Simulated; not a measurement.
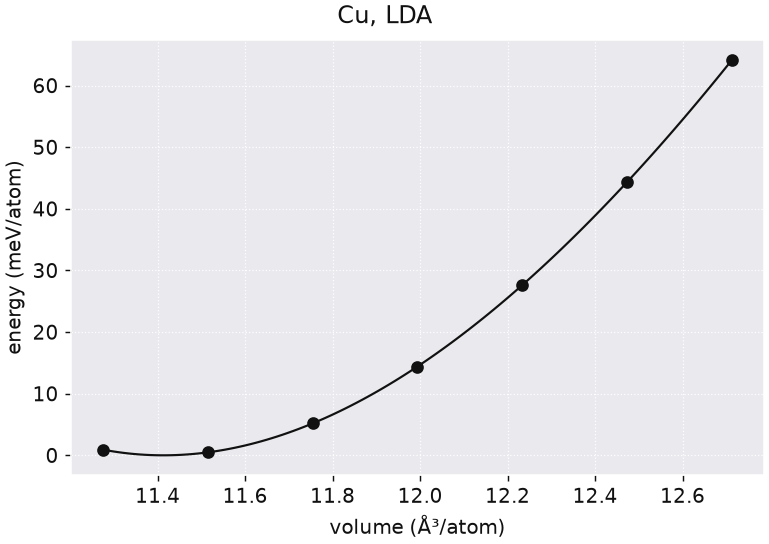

The plot gives the computed energy against volume for Cu, space group Cmcm (No. 63).

Starting cell:
```xyz
2
Lattice="1.2185 -3.9764 0.0000 1.2185 3.9764 0.0000 0.0000 0.0000 2.4755" Properties=species:S:1:pos:R:3 pbc="T T T"
Cu    1.2185   -2.9118    1.8566
Cu    1.2185    2.9118    0.6189
```

Calculation: plane-wave DFT, no spin polarisation; energies at scaled volumes of the given cell, shape and fractions fixed, counted from the fit's minimum, third-order Birch-Murnaghan fit. Level: LDA.

k mesh 11×11×11; occupations Fermi–Dirac; smearing width 0.05 eV; potentials built-in PAW; wave cutoff 420 eV; density cutoff 1680 eV.

This calculation gives: equilibrium volume 11.41 Å³/atom and bulk modulus 172 GPa.

Now the level changes from LDA to PBEsol. Predict the effect.

The equilibrium volume rises from 11.41 to 11.87 Å³/atom (+4.0 %) and the bulk modulus falls from 172 to 153 GPa (−11 %).

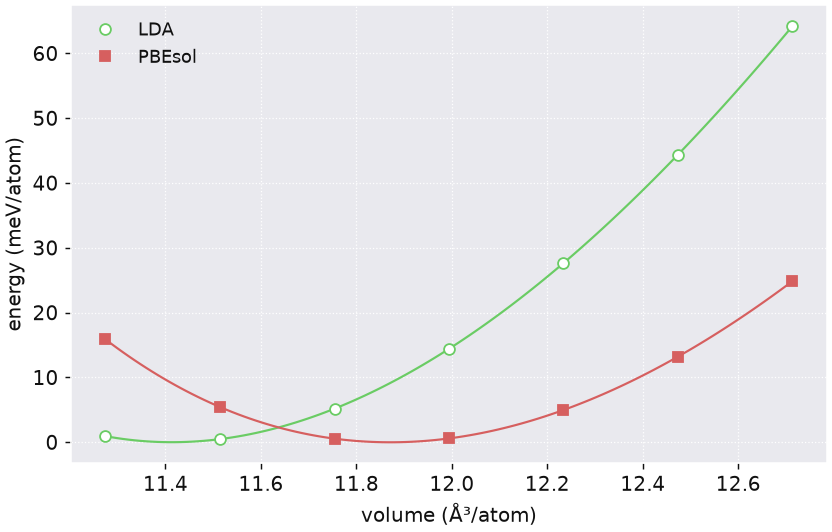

The two results together.

For both, limits of the calculation: the atomic fractions, and in a volume scan the shape, are frozen while scaling, which makes layered, chain and framework solids too stiff.

V0 and the bulk modulus come from third-order Birch–Murnaghan fits.

Wall times with 2 atoms in the input: PBEsol single point (7 runs), 4 to 6.1 s each; LDA single point (7 runs), 3.7 to 5.2 s each; LDA equation of state, 30 s; PBEsol equation of state, 32 s. They ran on 2 threads of Intel Xeon at 2.7 GHz. This isn't a like-for-like benchmark. The hosts were shared, and the program was a development build.
